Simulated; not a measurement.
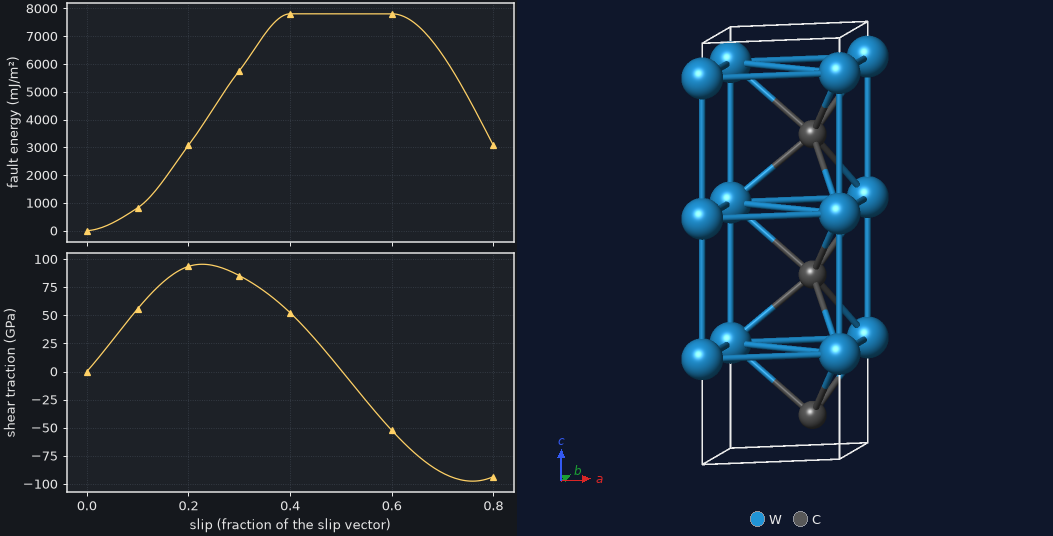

Figure. Fault energy and shear traction against slip for WC, space group P-6m2 (No. 187). The cell is drawn beside the plot.

The points at slip 0.6 and 0.8 follow from computed ones by symmetry.

The highest fault energy among the points, a lower bound to the barrier to rigid slip along this vector, is 7810 mJ/m² at slip 0.4; no local minimum, hence no metastable fault, shows among the points. The shear traction goes from 0 GPa at slip 0.0 to −94 GPa at 0.8, not monotonically, with a high of 94 GPa at 0.2.

Computed with an electronic-structure code: rigid slide of a crystal across a plane by tilting cell vector c, one fault a cell, unrelaxed, by plane-wave density functional theory with PAW datasets, free energies less that of the undisturbed cell; scalar-relativistic. Level: PBEsol, no spin polarisation.

wave cutoff 420 eV; k mesh 23×23×7; occupations Gaussian; smearing width 0.15 eV; k shift (0, 0, 0) (mesh steps); start relaxed; height of the cut 0 (fraction of cell vector c); slip vector (1, 0) (multiples of cell vectors a and b).

The given structure:
```yaml
crystal:
  lattice:
    - [-2.89841, 0.00000, 0.00000]
    - [-1.44921, -2.51010, 0.00000]
    - [0.00000, 0.00000, 8.48284]
  atoms:
    - { symbol: W, position: [0.00000, 0.00000, 0.91665] }
    - { symbol: W, position: [0.00000, 0.00000, 0.24998] }
    - { symbol: W, position: [0.00000, 0.00000, 0.58332] }
    - { symbol: C, position: [0.66667, 0.66667, 0.08332] }
    - { symbol: C, position: [0.66667, 0.66667, 0.41665] }
    - { symbol: C, position: [0.66667, 0.66667, 0.74998] }
```

Timing: 5 of the runs behind this (PBEsol single point; inputs of 6 atoms) needed 16 s to 1.8 min of wall time each (median 1.7 min), on 2 threads of Intel Xeon Platinum 8488C (Sapphire Rapids). Launch command: `dft run input.yaml --threads 2 --pin off --max-ram 5120MiB --backend cpu --events-out ev --progress --plain --runs-dir out`. The hosts were shared, so the times are rough. The program was a development build.
